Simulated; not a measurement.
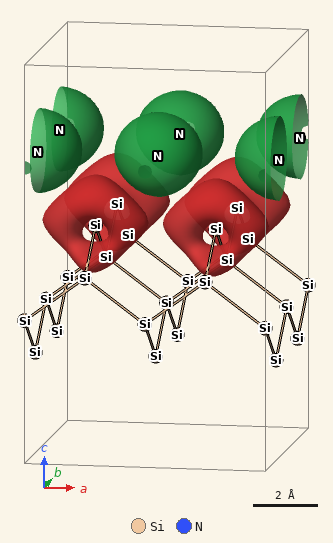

Figure 1: Si4N (slab). Isosurfaces of the spin density at +0.02 (green) and −0.02 e/Å³ (red), seen slightly off an axis. Sticks mark near contacts.

A point of a scan over the structure, not its minimum; not relaxed (largest force 1.3 eV/Å); PAW files of the earlier set (soft_1); spin-polarised.

Level of theory: DFT PBE+D3(BJ), scalar-relativistic, plane waves, PAW.

In a PAW calculation such maps are meaningful between the atoms, not at the nuclei.

```yaml
crystal:
  lattice:
    - [3.83334, 0.00000, 0.00000]
    - [0.00000, 3.83334, 0.00000]
    - [0.00000, 0.00000, 21.10348]
  atoms:
    - { symbol: Si, position: [0.00000, 0.50000, 0.18954] }
    - { symbol: Si, position: [0.00000, 0.00000, 0.25376] }
    - { symbol: Si, position: [0.50000, 0.00000, 0.32071] }
    - { symbol: Si, position: [0.50000, 0.50000, 0.38399] }
    - { symbol: N, position: [0.00000, 0.62500, 0.48824] }
```

Which atoms carry the moments, and with what signs?

Answer. The largest spin moments sit on N: +2.3 μB in one cell of 5 atoms, with smaller moments on other sites: Si (up to −0.16 μB): a single local moment. The cell of the calculation (5 atoms) carries 1.9 μB of net spin moment.

Time and hardware: the PBE+D3(BJ) single point behind this (5 atoms in its input) needed 27 s (wall time) on one thread of Arm Neoverse V2, with a peak memory of 0.47 GiB. The command was `dft run input.yaml --threads 1 --pin off --max-ram 3072MiB --backend cpu --events-out ev --progress --plain --runs-dir out`. The host was shared, and the program was a development build.
